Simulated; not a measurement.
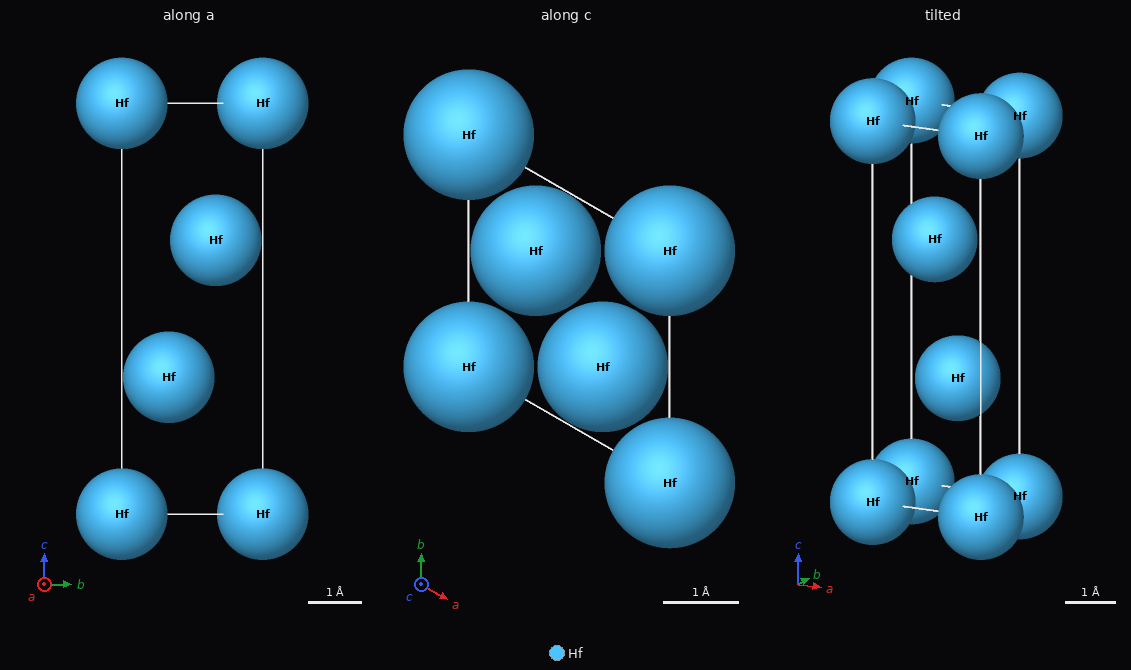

We look at a spheres-only model of the crystal along the a axis, along the c axis and slightly off an axis. Lines trace the edges of the conventional unit cell.

> How many atoms does the box hold, once sharing is allowed for?

3 (hafnium), counting shared atoms by their share.

> What are the crystal system and the lattice centring?

Rhombohedral (trigonal R) lattice; the crystal system is trigonal.

> Identify the space group.

R-3m (No. 166), with Hf on 3a.

The starting point was a structure as deposited in the Crystallography Open Database. The cell was then strained or its atoms displaced on purpose. It went into a calculation with the program.

At this level of theory the cell isn't at rest (stretched, at -5 GPa), so its distances can differ from those at equilibrium, the more so the softer the solid.

The run behind this took 6.2 s of wall time on one thread of Arm Neoverse V1, with a peak memory of 0.4 GiB. The host was shared with other jobs. The program was a development build.
